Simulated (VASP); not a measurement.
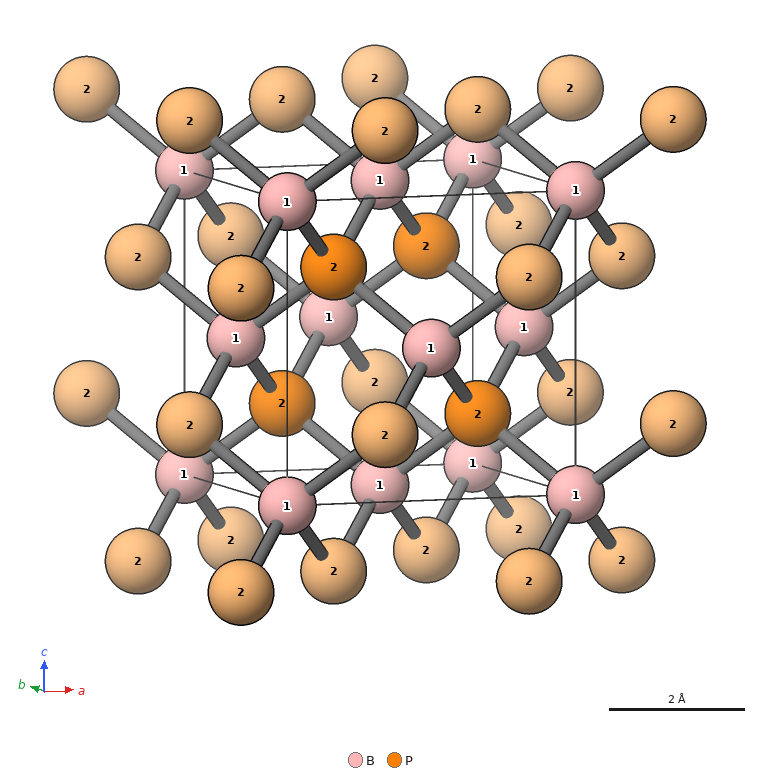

Fig. 1: The structure as given in the input (ball-and-stick view of the cell 4 times as large as that of the calculation, set on its symmetry axes, seen slightly off an axis; neighbours outside the cell are drawn fainter; atoms are numbered from 1 in the order of the input). Near neighbours in the crystal (not all of them lie inside the picture): B has 4 P at 1.97 Å; P has 4 B at 1.97 Å.

# Run report: BP, geometry relaxation

System: BP (2 atoms in the cell).
Method: Kohn-Sham DFT of a periodic cell, LDA, VASP PAW LDA potentials, recommended, no spin polarisation (VASP 6.6.1).

The structure derives from an entry of the Crystallography Open Database.

OSZICAR
```
N       E                     dE             d eps       ncg     rms          rms(c)
DAV:   1     0.111523046921E+02    0.11152E+02   -0.45187E+03   752   0.101E+03
DAV:   2    -0.148824951484E+02   -0.26035E+02   -0.24533E+02  1184   0.119E+02
DAV:   3    -0.151904757530E+02   -0.30798E+00   -0.30798E+00   896   0.168E+01
DAV:   4    -0.151913720813E+02   -0.89633E-03   -0.89633E-03  1176   0.858E-01
DAV:   5    -0.151913725548E+02   -0.47348E-06   -0.47348E-06   904   0.159E-02    0.725E+00
RMM:   6    -0.145008794925E+02    0.69049E+00   -0.62571E-01   752   0.555E+00    0.372E+00
RMM:   7    -0.143951258410E+02    0.10575E+00   -0.26069E-01   752   0.358E+00    0.130E+00
RMM:   8    -0.143829230746E+02    0.12203E-01   -0.31714E-02   752   0.160E+00    0.212E-01
RMM:   9    -0.143827445420E+02    0.17853E-03   -0.62602E-03   752   0.672E-01    0.917E-02
RMM:  10    -0.143826152716E+02    0.12927E-03   -0.76833E-04   752   0.290E-01    0.522E-02
RMM:  11    -0.143826332586E+02   -0.17987E-04   -0.16727E-04   752   0.124E-01    0.224E-02
RMM:  12    -0.143826289903E+02    0.42684E-05   -0.32878E-05   752   0.492E-02    0.982E-03
RMM:  13    -0.143826293260E+02   -0.33573E-06   -0.55717E-06   752   0.211E-02    0.544E-03
RMM:  14    -0.143826294424E+02   -0.11635E-06   -0.11776E-06   749   0.971E-03    0.322E-03
RMM:  15    -0.143826294425E+02   -0.84128E-10   -0.21916E-07   598   0.449E-03
   1 F= -.14382629E+02 E0= -.14382629E+02  d E =-.143826E+02
```

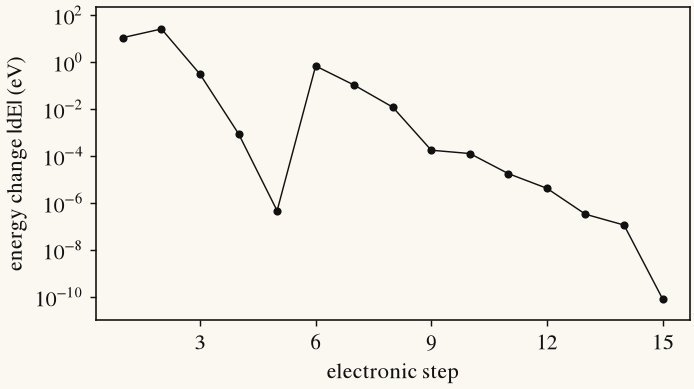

Fig. 2: Convergence of the self-consistent field: energy change |dE| against the electronic step. It takes 15 electronic steps. The density is held fixed in the first few steps, and dE rises again when its update begins.

Parts of OUTCAR
```
SYSTEM = BP
   PREC = Accurate
   ENCUT = 600
   EDIFF = 1E-7
   ISMEAR = 0
   LREAL = .FALSE.
   LASPH = .TRUE.
   NELM = 80
   ISIF = 2
   IBRION = 2
   NSW = 40
   EDIFFG = -0.01

 ion  position               nearest neighbor table
   1  0.000  0.000  0.000-   2 1.97   2 1.97   2 1.97   2 1.97
   2  0.250  0.250  0.250-   1 1.97   1 1.97   1 1.97   1 1.97

  LATTYP: Found a face centered cubic cell.
 ALAT       =     4.5488081544

  Lattice vectors:

 A1 = (   0.0000000000,   2.2744040772,   2.2744040772)
 A2 = (   2.2744040772,   0.0000000000,   2.2744040772)
 A3 = (   2.2744040772,   2.2744040772,   0.0000000000)

Analysis of symmetry for initial positions (statically):
=====================================================================
 Subroutine PRICEL returns:
 Original cell was already a primitive cell.

 Routine SETGRP: Setting up the symmetry group for a
 face centered cubic supercell.

 Subroutine GETGRP returns: Found 24 space group operations
 (whereof 24 operations were pure point group operations)
 out of a pool of 48 trial point group operations.

The static configuration has the point symmetry T_d .

Analysis of symmetry for dynamics (positions and initial velocities):
=====================================================================
 Subroutine PRICEL returns:
 Original cell was already a primitive cell.

 Routine SETGRP: Setting up the symmetry group for a
 face centered cubic supercell.

 Subroutine GETGRP returns: Found 24 space group operations
 (whereof 24 operations were pure point group operations)
 out of a pool of 48 trial point group operations.

The dynamic configuration has the point symmetry T_d .

 Subroutine INISYM returns: Found 24 space group operations
 (whereof 24 operations are pure point group operations),
 and found     1 'primitive' translations

----------------------------------------------------------------------------------------

                                     Primitive cell

  volume of cell :      23.5306

  direct lattice vectors                    reciprocal lattice vectors
     0.000000000  2.274404077  2.274404077    -0.219837805  0.219837805  0.219837805
     2.274404077  0.000000000  2.274404077     0.219837805 -0.219837805  0.219837805
     2.274404077  2.274404077  0.000000000     0.219837805  0.219837805 -0.219837805

  length of vectors
     3.216493092  3.216493092  3.216493092     0.380770248  0.380770248  0.380770248

  position of ions in fractional coordinates (direct lattice)
     0.000000000  0.000000000  0.000000000
     0.250000000  0.250000000  0.250000000

  ion indices of the primitive-cell ions
   primitive index   ion index
                 1           1
                 2           2

----------------------------------------------------------------------------------------

 KPOINTS: Automatic mesh

Automatic generation of k-mesh.
 Grid dimensions read from file:
 generate k-points for:   10   10   10

 Generating k-lattice:

  Cartesian coordinates                     Fractional coordinates (reciprocal lattice)
    -0.021983780  0.021983780  0.021983780     0.100000000  0.000000000  0.000000000
     0.021983780 -0.021983780  0.021983780     0.000000000  0.100000000  0.000000000
     0.021983780  0.021983780 -0.021983780     0.000000000  0.000000000  0.100000000

  Length of vectors
     0.038077025  0.038077025  0.038077025

  Shift w.r.t. Gamma in fractional coordinates (k-lattice)
     0.000000000  0.000000000  0.000000000

 Subroutine IBZKPT returns following result:
 ===========================================

 Found     47 irreducible k-points:

 Following reciprocal coordinates:
            Coordinates               Weight
  0.000000  0.000000  0.000000      1.000000
  0.100000  0.000000  0.000000      8.000000
  0.200000  0.000000  0.000000      8.000000
  0.300000  0.000000  0.000000      8.000000
  0.400000  0.000000  0.000000      8.000000
  0.500000  0.000000  0.000000      4.000000
  0.100000  0.100000  0.000000      6.000000
  0.200000  0.100000  0.000000     24.000000
  0.300000  0.100000  0.000000     24.000000
  0.400000  0.100000  0.000000     24.000000
  0.500000  0.100000  0.000000     24.000000
 -0.400000  0.100000  0.000000     24.000000
 -0.300000  0.100000  0.000000     24.000000
 -0.200000  0.100000  0.000000     24.000000
 -0.100000  0.100000  0.000000     12.000000
  0.200000  0.200000  0.000000      6.000000
  0.300000  0.200000  0.000000     24.000000
  0.400000  0.200000  0.000000     24.000000
  0.500000  0.200000  0.000000     24.000000
 -0.400000  0.200000  0.000000     24.000000
 -0.300000  0.200000  0.000000     24.000000
 -0.200000  0.200000  0.000000     12.000000
  0.300000  0.300000  0.000000      6.000000
  0.400000  0.300000  0.000000     24.000000
 [... further k-points ...]
   k-points           NKPTS =     47   k-points in BZ     NKDIM =     47   number of bands    NBANDS=      8
   number of dos      NEDOS =    301   number of ions     NIONS =      2
   total plane-waves  NPLWV =  21952
   dimension x,y,z NGX =    28 NGY =   28 NGZ =   28
   dimension x,y,z NGXF=    56 NGYF=   56 NGZF=   56
   ions per type =               1   1
   NGX,Y,Z   is equivalent  to a cutoff of  14.47, 14.47, 14.47 a.u.
   NGXF,Y,Z  is equivalent  to a cutoff of  28.94, 28.94, 28.94 a.u.
 SYSTEM =  BP
   PREC   = accura    normal or accurate (medium, high low for compatibility)
   ISTART =      0    job   : 0-new  1-cont  2-samecut
   ICHARG =      2    charge: 1-file 2-atom 10-const
   ISPIN  =      1    spin polarized calculation?
   LNONCOLLINEAR =      F non collinear calculations
   LSORBIT =      F    spin-orbit coupling
   LASPH  =      T    aspherical Exc in radial PAW
   ENCUT  =  600.0 eV  44.10 Ry    6.64 a.u.   6.42  6.42  6.42*2*pi/ulx,y,z
   NELM   =     80;   NELMIN=  2; NELMDL= -5     # of ELM steps
   EDIFF  = 0.1E-06   stopping-criterion for ELM
   LREAL  =      F    real-space projection
   EDIFFG = -.1E-01   stopping-criterion for IOM
   NSW    =     40    number of steps for IOM
   IBRION =      2    ionic relax: 0-MD 1-quasi-New 2-CG
   NFREE  =      1    steps in history (QN), initial steepest desc. (CG)
   ISIF   =      2    stress and relaxation
   ISYM   =      2    0-nonsym 1-usesym 2-fastsym
   POTIM  = 0.5000    time-step for ionic-motion
   TEBEG  =    0.0;   TEEND  =   0.0 temperature during run
   PSTRESS=    0.0 pullay stress
   NELECT =       8.0000    total number of electrons
   NUPDOWN=      -1.0000    fix difference up-down
   EMIN   =  10.00;   EMAX   =-10.00  energy-range for DOS
   EFERMI =   0.00;   METHOD = LEGACY
   ISMEAR =     0;   SIGMA  =   0.03  broadening in eV -4-tet -1-fermi 0-gaus
   EFERMI_NEDOS =   21; number of points for ismear=-14 and -15
   IALGO  =     68    algorithm
   IMIX   =      4    mixing-type and parameters
     AMIX     =   0.40;   BMIX     =  1.00
     AMIX_MAG =   1.60;   BMIX_MAG =  1.00
  volume/ion in A,a.u.               =      11.77        79.40
  Fermi-wavevector in a.u.,A,eV,Ry     =   1.142599  2.159199 17.762850  1.305533
  Thomas-Fermi vector in A             =   2.279297
   LORBIT       =      0    0 simple, 1 ext, 2 COOP (PROOUT), +10 PAW based schemes
   GGA     = CA    functional components
   LHFCALC =     F    Hartree Fock is set to
   AEXX    =    0.0000 exact exchange contribution
   IVDW    =     0    specifies the selected vdW correction
   LEPSILON=     F    determine dielectric tensor
   LRPA    =     F    only Hartree local field effects (RPA)
 conjugate gradient relaxation of ions
 non-spin polarized calculation
 RMM-DIIS sequential band-by-band and
 Gauss-broadening in eV      SIGMA  =   0.03
  energy-cutoff  :      600.00
  volume of cell :       23.53
 maximum number of plane-waves:       801
 NGX is ok and might be reduce to    28
   NGX = 13   NGY = 13   NGZ = 13

 number of electron       8.0000000 magnetization

 Free energy of the ion-electron system (eV)
  ---------------------------------------------------
  ext. energy  EPLUGINS =         0.00000000
  ---------------------------------------------------
  free energy    TOTEN  =       -14.38262944 eV

  energy without entropy =      -14.38262944  energy(sigma->0) =      -14.38262944

 E-fermi :   7.5229     XC(G=0): -11.0585     alpha+bet :-14.3152

 val. band max:        7.3207917765   @ k =   0.0000   0.0000   0.0000
 cond. band min:       8.5165404605   @ k =   0.4000   0.4000   0.0000
 fundamental gap:      1.1957486840
 Fermi energy:         7.5229343650

 k-point     1 :       0.0000    0.0000    0.0000
  band No.  band energies     occupation
      1      -8.0063      2.00000
      2       7.3208      2.00000
      3       7.3208      2.00000
      4       7.3208      2.00000
      5      10.6883      0.00000
      6      10.6883      0.00000
      7      10.6883      0.00000
      8      14.5814      0.00000

 k-point     2 :       0.1000    0.0000    0.0000
  band No.  band energies     occupation
      1      -7.8274      2.00000
      2       6.0338      2.00000
      3       7.0288      2.00000
      4       7.0288      2.00000
      5      11.0917      0.00000
      6      11.0917      0.00000
      7      11.1080      0.00000
      8      15.0960      0.00000

 k-point     3 :       0.2000    0.0000    0.0000
  band No.  band energies     occupation
      1      -7.2975      2.00000
      2       3.7135      2.00000
      3       6.4754      2.00000
      4       6.4754      2.00000
      5      11.2976      0.00000
      6      11.8038      0.00000
      7      11.8038      0.00000
      8      16.2293      0.00000

 k-point     4 :       0.3000    0.0000    0.0000
  band No.  band energies     occupation
      1      -6.4461      2.00000
      2       1.3729      2.00000
      3       5.9913      2.00000
      4       5.9913      2.00000
      5      11.2093      0.00000
      6      12.1330      0.00000
      7      12.1330      0.00000
      8      17.0908      0.00000

 k-point     5 :       0.4000    0.0000    0.0000
  band No.  band energies     occupation
      1      -5.3851      2.00000
      2      -0.6334      2.00000
      3       5.6844      2.00000
      4       5.6844      2.00000
      5      11.1005      0.00000
      6      12.0679      0.00000
      7      12.0679      0.00000
      8      17.2552      0.00000

 [... the levels of 18 k-points are left out ...]

 k-point    24 :       0.4000    0.3000    0.0000
  band No.  band energies     occupation
      1      -5.0904      2.00000
      2       1.2481      2.00000
      3       3.3013      2.00000
      4       3.8352      2.00000
      5       9.0839      0.00000
      6      10.8624      0.00000
      7      16.6727      0.00000
      8      16.6881      0.00000

 [... further k-points ...]

------------------------ aborting loop because EDIFF is reached ----------------------------------------

  FORCE on cell =-STRESS in cart. coord.  units (eV):
  Direction    XX          YY          ZZ          XY          YZ          ZX
  --------------------------------------------------------------------------------------
  -------------------------------------------------------------------------------------
  Total       -0.9412540     -0.9412540     -0.9412540      0.0000000      0.0000000      0.0000000
  in kB      -64.0891565    -64.0891565    -64.0891565      0.0000000      0.0000000      0.0000000
  external PRESSURE =     -64.0891565 kB  Pullay stress =       0.0000000 kB

 VOLUME and BASIS-vectors are now :
 -----------------------------------------------------------------------------
  energy-cutoff  :      600.00
  volume of cell :       23.53
      direct lattice vectors                 reciprocal lattice vectors
     0.000000000  2.274404077  2.274404077    -0.219837805  0.219837805  0.219837805
     2.274404077  0.000000000  2.274404077     0.219837805 -0.219837805  0.219837805
     2.274404077  2.274404077  0.000000000     0.219837805  0.219837805 -0.219837805

 POSITION                                       TOTAL-FORCE (eV/Angst)
 -----------------------------------------------------------------------------------
      0.00000      0.00000      0.00000         0.000000      0.000000      0.000000
      1.13720      1.13720      1.13720        -0.000000     -0.000000     -0.000000
 -----------------------------------------------------------------------------------
    total drift:                               -0.000000     -0.000000     -0.000000

  FREE ENERGIE OF THE ION-ELECTRON SYSTEM (eV)
  ---------------------------------------------------
  free  energy   TOTEN  =       -14.3826294425 eV

  energy  without entropy=      -14.3826294425  energy(sigma->0) =      -14.38262944

 reached required accuracy - stopping structural energy minimisation
```

CONTCAR
```
BP
   1.00000000000000
     0.0000000000000000    2.2744040771999998    2.2744040771999998
     2.2744040771999998    0.0000000000000000    2.2744040771999998
     2.2744040771999998    2.2744040771999998    0.0000000000000000
  B               P
     1     1
Direct
     0.0000000000000000    0.0000000000000000    0.0000000000000000
     0.2500000000000000    0.2500000000000000    0.2500000000000000

  0.00000000E+00  0.00000000E+00  0.00000000E+00
  0.00000000E+00  0.00000000E+00  0.00000000E+00
```

This output came from the following input.

INCAR
```
SYSTEM = BP
  PREC = Accurate
  ENCUT = 600
  EDIFF = 1E-7
  ISMEAR = 0
  SIGMA = 0.03
  LREAL = .FALSE.
  LASPH = .TRUE.
  NELM = 80
  ALGO = Fast
  ISIF = 2
  LWAVE = .FALSE.
  LCHARG = .FALSE.
  IBRION = 2
  NSW = 40
  EDIFFG = -0.01
```

KPOINTS
```
Automatic mesh
0
G
  10 10 10
  0 0 0
```

POSCAR
```
BP                                      
1.0
    0.0000000000      2.2744040772      2.2744040772
    2.2744040772      0.0000000000      2.2744040772
    2.2744040772      2.2744040772      0.0000000000
  B               P             
     1     1
Direct
     0.0000000000000000    0.0000000000000000    0.0000000000000000
     0.2500000000000000    0.2500000000000000    0.2500000000000000
```

Run as:
```bash
cat potpaw_LDA.64/B/POTCAR potpaw_LDA.64/P/POTCAR > POTCAR
mpirun -np 1 vasp_std > vasp.out
```

Results in brief

- outcome: converged
- space group (tolerance 0.01 Å): F-43m (216)
- electrons treated: 8
- free energy: −14.3826 eV
- Fermi energy: 7.523 eV
- gap on the k-point mesh: 1.20 eV
- pressure: −6.41 GPa
- final volume: 23.53 Å³
- largest force (length of the vector): under 0.001 eV/Å
- hardware: 1 thread of Intel Xeon (Emerald Rapids), 450 GiB of memory available, shared host
- wall time: 13 s (CPU time 7.5 s; the host was busy)
- peak memory: 0.13 GiB

Notes

The cell is under a tension of 6.4 GPa at this level, so it is not at its volume of zero pressure.
